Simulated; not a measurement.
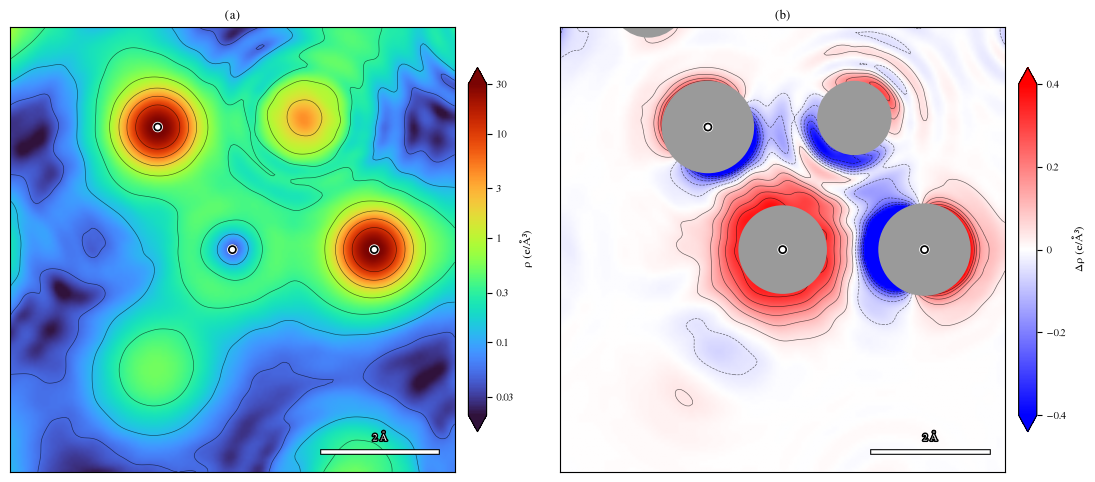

A point defect in AlGaAs2, in a 64-site supercell (relaxed): (a) valence pseudo-density and (b) its difference from the perfect crystal, on a plane through the defect site (centre) and two of its neighbours; periodic copies of the defect may show near the edges. Circles mark nuclei; grey discs cover the cores in (b).

Host space group R3m; k mesh 2×1×1, Gaussian smearing of 0.05 eV; spin-polarised. The host cell comes from a database of computed structures, not from a measurement. Periodic copies of the defect are only 8.0 Å apart, so its states may overlap. The defect started at one place with small seeded moments; other sites and spin states weren't tried.

Computed with DFT PBE, scalar-relativistic, plane waves, PAW.

Which defect is it: interstitial Li, interstitial Si or a gallium vacancy?

Interstitial Si: the cell holds an extra atom off the host sites. Counted by group (filled d shells left out), the cell holds 4 valence electrons more than the perfect one, and no moment.

Time and hardware: 3 timed runs behind this (inputs of 64 to 65 atoms) took 22 s to 7.1 min of wall time each, on 8 threads of Arm Neoverse V1. The machines were shared with other jobs. The program was a development build.
